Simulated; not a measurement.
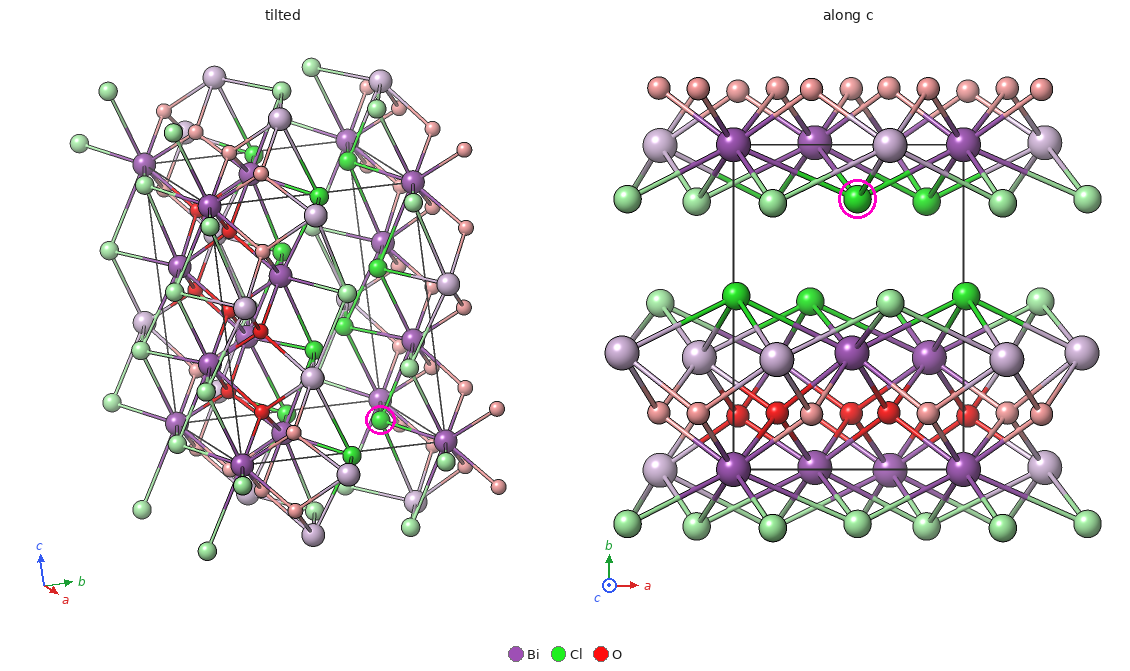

The image is a ball-and-stick drawing of a crystal, viewed slightly off an axis and along the c axis. The lines enclose the unit cell; boundary atoms appear with their images. Periodic images bonded to atoms of the box are shown as well, in fainter colours.

Sticks mark Bi–Cl up to 3.25 Å, Bi–O up to 2.78 Å (cut-off distances).

The composition is BiClO.

**What structure would it have without the distortion?**

It is a distorted form of a primitive tetragonal structure, space group P4/nmm (No. 129) within 0.45 Å: PbFCl type.

**One atom is circled. What is it, and what surrounds it?**

It is a chlorine atom, bonded to four Bi.

Origin of the cell: a structure as deposited in the Crystallography Open Database. Later steps of the study changed the cell or its atoms. It was set up as input for a calculation with the program.

The PBE single point behind this (18 atoms in its input) was stopped at its time limit after 53 s of wall time on 4 threads (processor not recorded). The program was a development build.
